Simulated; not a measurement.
The coordinates of a crystal:

```
Ti Al
1.0
     4.67808    0.00000    0.00000
     0.00000    2.86726    0.00000
     0.00000    0.00000    4.22131
Ti Al
2 2
Direct
  0.00000 0.00000 0.00000
  0.00000 0.50000 0.50000
  0.50000 0.00000 0.66667
  0.50000 0.50000 0.16667
```

Q: What does this file describe?

A: Its composition is TiAl. The lattice is base-centred orthorhombic and the space group Amm2 (No. 38). With Z = 2, the cell contains 2 Ti, 2 Al. The numbers of neighbours within bonding distance are Ti 10 and Al 10. Some metal-metal contacts may not be counted.

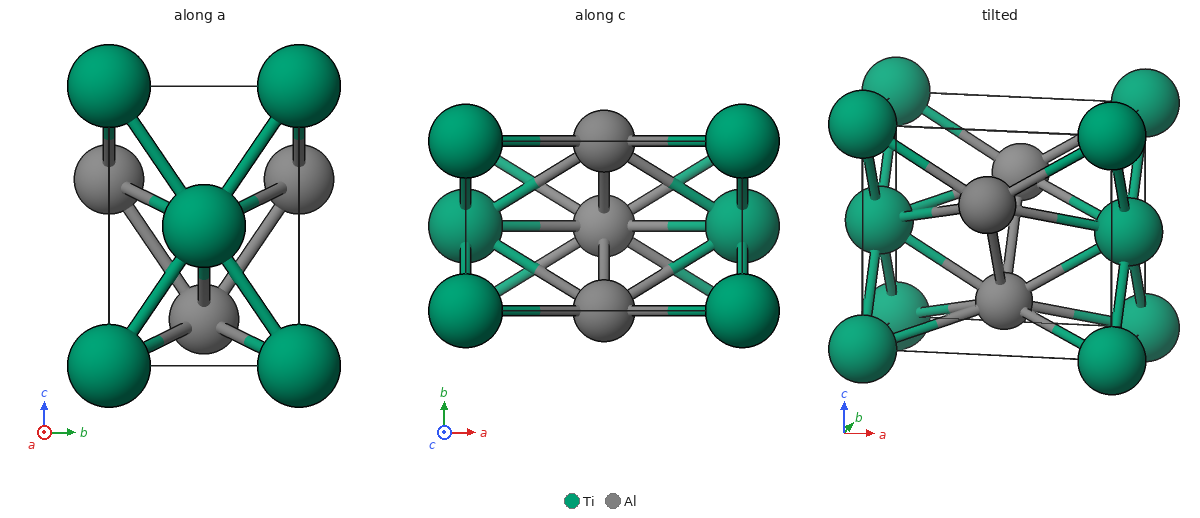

The crystal in a ball-and-stick representation, seen along the a axis, along the c axis and slightly off an axis. One conventional unit cell is framed, with atoms on its boundary repeated.

The cell started as a structure listed in the Materials Project. The cell was then strained or its atoms displaced on purpose. A calculation with the program used it as input.

At this level of theory the run's own cell isn't at rest (compressed, at 22 GPa and forces up to 0.6 eV/Å), so its distances can differ from those at equilibrium, the more so the softer the solid.

Cost: the r2SCAN single point behind this (2 atoms in its input) took 16 s on one thread of Intel Xeon 6975P-C (Granite Rapids), with a peak memory of 0.7 GiB. The command was `dft run input.yaml --threads 1 --pin off --max-ram 2560MiB --backend cpu --events-out ev --progress --plain --runs-dir out`. The host was shared with other jobs. The program was a development build.
